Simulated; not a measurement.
## Energy of GaN along a strain of the cell

System: GaN (I-4m2, 2 atoms in the cell).
Method: DFT r2SCAN, scalar-relativistic, plane waves, PAW, no spin polarisation.

The 5 runs differ only in the geometry, by a strain of the cell at fixed fractional positions. Against run 3, the strain is εxx = η and εyy = η. The structure derives from a Materials Project entry.

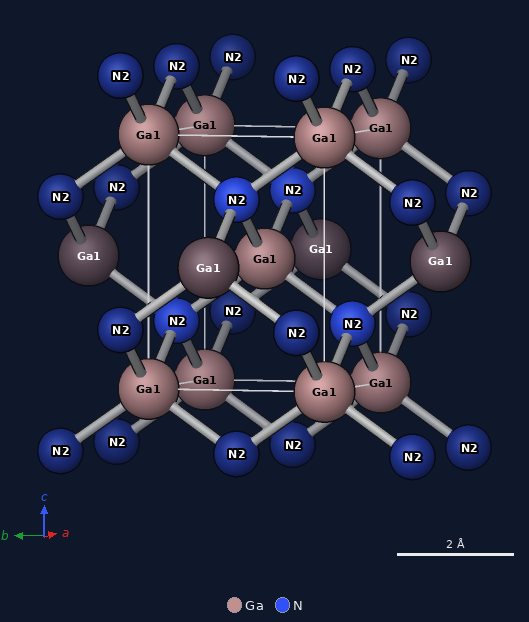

Figure 1. The structure of run 3 (ball-and-stick view of the cell 2 times as large as that of the calculation, set on its symmetry axes, seen at an oblique angle; neighbours outside the cell are drawn fainter; atoms are numbered from 1 in the order of the input).

### Input of run 3
```yaml
crystal:
  lattice:
    - [0.0, 2.2535006075, 2.1971630923]
    - [2.2535006075, 0.0, 2.1971630923]
    - [2.2535006075, 2.2535006075, 0.0]
  atoms:
    - { symbol: Ga, position: [0.0, 0.0, 0.0] }
    - { symbol: "N", position: [0.75, 0.75, 0.75] }
basis:
  ecutwfc: 500
kpoints:
  mp_grid: { grid: [10, 10, 10] }
hamiltonian:
  xc: r2scan
scf:
  occupations: { method: gaussian, width: 0.05 }
output:
  forces: true
  stress: true
  eigenvalues: true
```

Lattice vectors (Å) and fractional positions of run 3:
```
   0.000000    2.253501    2.197163
   2.253501    0.000000    2.197163
   2.253501    2.253501    0.000000
Ga  0.000000  0.000000  0.000000
N   0.750000  0.750000  0.750000
```

Run 2 differs from it as follows:
```diff
-    - [0.0, 2.2535006075, 2.1971630923]
-    - [2.2535006075, 0.0, 2.1971630923]
-    - [2.2535006075, 2.2535006075, 0.0]
+    - [0.0, 2.1971630923, 2.1971630923]
+    - [2.1971630923, 0.0, 2.1971630923]
+    - [2.1971630923, 2.1971630923, 0.0]
```

### Results, with one run withheld

```tsv
run	strain parameter η (%)	free energy per atom, from the lowest run given (meV)	pressure (GPa)	gap on the mesh (eV)
1	−5.0000	110.92	31.00	2.94
2	−2.5000	?	?	?
3	0.0000	0.00	3.89	2.22
4	2.5000	9.30	−5.72	1.82
5	5.0000	53.09	−13.28	1.43
```

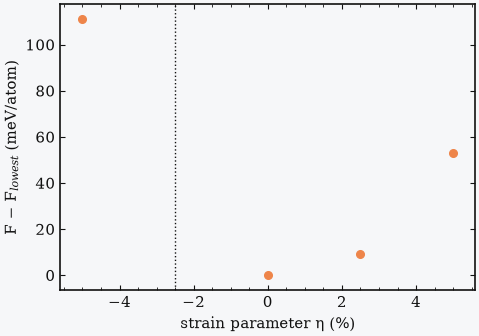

Figure 2. Free energy per atom of the runs given; the dotted line marks run 2.

What should run 2 give?

A quadratic polynomial in the coordinate, fitted to the 4 runs given, misses them by at most 1.89 meV per atom. With x = η − 0.6250, it reads F = −0.87143 − 1.6472 x + 3.2328 x² (meV per atom). At run 2 it gives 35.85 meV per atom, and the run itself gives 31.47. The fit has its minimum at η = 0.8798 %. The gap on the mesh goes, without turning, from 2.94 eV in run 1 to 1.43 eV in run 5; run 2 has 2.64 eV. These are gaps of this functional on this mesh, which can miss the band edges; they aren't the measured gap.

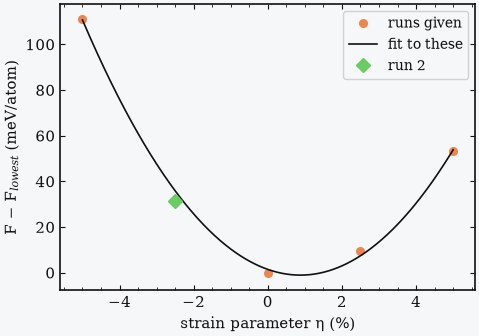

Figure 3. The fit and the withheld run.

### Output, shortened to warnings, some set-up lines, iterations and results (run 2)
```
Basis set: ecut = 500 eV, 537 PW (Γ), exchange–correlation on 96×96×96 points (64 copies of the dense FFT grid, shifted against one another)
Symmetry: 24 space group operations
k-points: 47 of 1000 (time reversal used)
Initial density: superposition of atomic densities (neutral atoms: chi_scale 0, normalization atom), corrected by the library's trained network
[...]
SCF iter   1: F=—  HF=-4176.262935 eV  |F-HF|=—  |Δ(HF+E_count)|=         —  Δρ=1.29e-2  dr2=1.42e-2  dr2_τ=1.20e-1  ethr=1.77e-3  ⟨swp⟩=4.8  Hψ=3115  notcnv=0
SCF iter   2: F=—  HF=-4176.301086 eV  |F-HF|=—  |Δ(HF+E_count)|=   3.82e-2  Δρ=4.74e-3  dr2=2.97e-3  dr2_τ=1.16e-4  ethr=7.88e-5  ⟨swp⟩=2.0  Hψ=1599  notcnv=0
SCF iter   3: F=—  HF=-4176.301119 eV  |F-HF|=—  |Δ(HF+E_count)|=   3.25e-5  Δρ=3.28e-3  dr2=7.22e-4  dr2_τ=6.02e-5  ethr=1.65e-5  ⟨swp⟩=2.0  Hψ=1157  notcnv=0
SCF iter   4: F=—  HF=-4176.301227 eV  |F-HF|=—  |Δ(HF+E_count)|=   1.08e-4  Δρ=1.01e-3  dr2=1.46e-4  dr2_τ=2.92e-5  ethr=4.01e-6  ⟨swp⟩=2.3  Hψ=854  notcnv=0
SCF iter   5: F=—  HF=-4176.301215 eV  |F-HF|=—  |Δ(HF+E_count)|=   1.23e-5  Δρ=1.18e-4  dr2=2.76e-6  dr2_τ=2.89e-7  ethr=8.14e-7  ⟨swp⟩=2.2  Hψ=883  notcnv=0
SCF iter   6: F=—  HF=-4176.301210 eV  |F-HF|=—  |Δ(HF+E_count)|=   4.37e-6  Δρ=1.14e-4  dr2=2.52e-6  dr2_τ=1.43e-7  ethr=1.53e-8  ⟨swp⟩=2.0  Hψ=1034  notcnv=0
SCF iter   7: F=—  HF=-4176.301210 eV  |F-HF|=—  |Δ(HF+E_count)|=   2.53e-7  Δρ=6.93e-5  dr2=9.36e-7  dr2_τ=9.95e-9  ethr=1.40e-8  ⟨swp⟩=1.0  Hψ=611  notcnv=0
SCF iter   8: F=-4176.301210 eV  HF=-4176.301210 eV  |F-HF|=4.44e-8  |Δ(HF+E_count)|=   1.61e-7  Δρ=1.89e-5  dr2=7.25e-8  dr2_τ=6.75e-10  ethr=5.56e-10  ⟨swp⟩=3.0  Hψ=2250  …
SCF 1 converged in 8 iterations: F = -4176.301210 eV  dr2 = 7.25e-8
SCF converged after 8 iterations
Free energy (F): -4176.301210 eV
Harris-Foulkes:  -4176.301210 eV  (|F-HF|=4.44e-8)
Internal energy: -4176.301210 eV  (E = F + TS)
E sigma→0 (E₀):  -4176.301210 eV
Fermi energy:    11.894957 eV
--- Per-component energies (eV) ---
  E_band       = 2.515475
  E_kinetic    = 250.218551
  E_local      = -1893.278979  (includes V_loc(G=0)·N_el)
  E_nonlocal   = 476.598769
  E_hartree    = 878.883006
  E_xc         = -122.962885
  E_vxc        = -145.283840  (∫ρ·V_xc dr)
  E_paw        = -2136.938604  (= ΣΔE_a)
  E_vpaw       = -451.410301  (= ΣTr[D̂ρ^β])
  E_aug_tail   = -0.000018  (compensation charges beyond the density's cutoff)
  E_vtau       = 7.908885  (kinetic-family band-sum trace: ∫τ·v_τ [+ j·A + Jᵃ·Aᵃ] dr)
  E_ewald      = -1628.138414
  E_core_change = -0.682634  (= ΣΔE_core)
  E_smearing   = -0.000000  (= −TS)
  E_closure    = 0.000000  (closes the sum)
  Σ components = -4176.301210   (vs F -4176.301210, Δ=0.00e0)
--- Forces (eV/Å), atoms counted from 1 ---
  atom   1  Ga    -0.00000000     0.00000000    -0.00000000
  atom   2  N      0.00000000    -0.00000000     0.00000000
  max |Σ_I F_I| component: 1.85e-17 eV/Å
--- Stress (GPa, compression-positive) ---
       15.958821       0.000000      -0.000000
        0.000000      15.958821       0.000000
       -0.000000       0.000000      15.958821
  P = ⅓ Tr σ = 15.9588 GPa (159.588 kbar)
```

Cost: 5 timed runs behind this (r2SCAN single point; inputs of 2 atoms) took 1.8 to 4.5 s of wall time each (median 3.5 s), on one thread (processor not recorded). The program was a development build.
